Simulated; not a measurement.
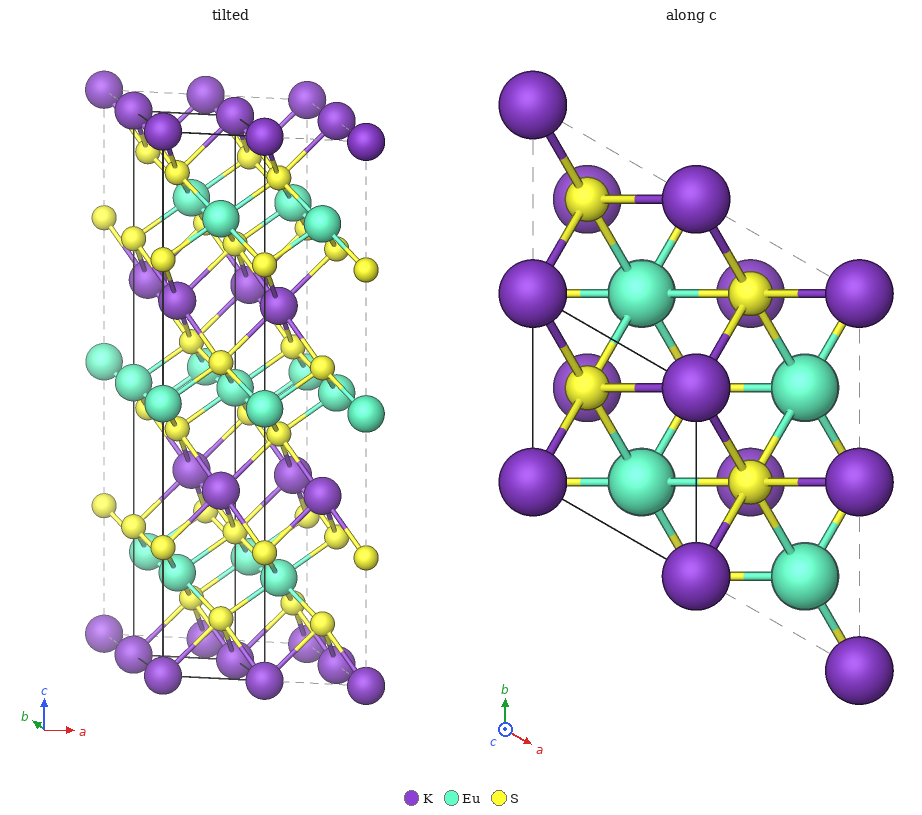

The image is a ball-and-stick drawing of a crystal, viewed slightly off an axis and along the c axis. The picture spans 2×2×1 cells, one conventional unit cell being drawn with solid lines. Cell: a = 4.098 Å, b = 4.098 Å, c = 21.821 Å, α = 90.00°, β = 90.00°, γ = 120.00°.

Describe this structure.

The material is KEuS2. The lattice is rhombohedral (trigonal R) and the space group R-3m (No. 166). The structure is of the kind named α-NaFeO₂ type. Cell content 3 K, 3 Eu, 6 S; Z = 3. Each K atom is coordinated by six S in a distorted octahedral arrangement at about 3.2 Å. About every Eu there are six S in an octahedral arrangement at about 2.8 Å. Around each S lie three K and three Eu in a distorted octahedral arrangement (about 3.2 Å to K, 2.8 Å to Eu). With all bonds counted the structure is a three-dimensional framework. Leaving out the bonds to K, what remains is EuS2 layers parallel to (001).

The cell started as a measured structure from the Crystallography Open Database. Earlier steps of the study, as a rule a relaxation of our own, may have changed the cell and positions, so they can lie some per cent off the listed ones. It was run through an electronic-structure code as a DFT input.

Run time: the run behind this (4 atoms in its input) took 2.1 min (wall time) on 2 threads of Arm Neoverse V1, with a peak memory of 0.82 GiB. The command was `dft run input.yaml --threads 2 --pin off --max-ram 6144MiB --backend cpu --events-out ev --progress --plain --runs-dir out`. The host was shared with other jobs. The program was a development build.
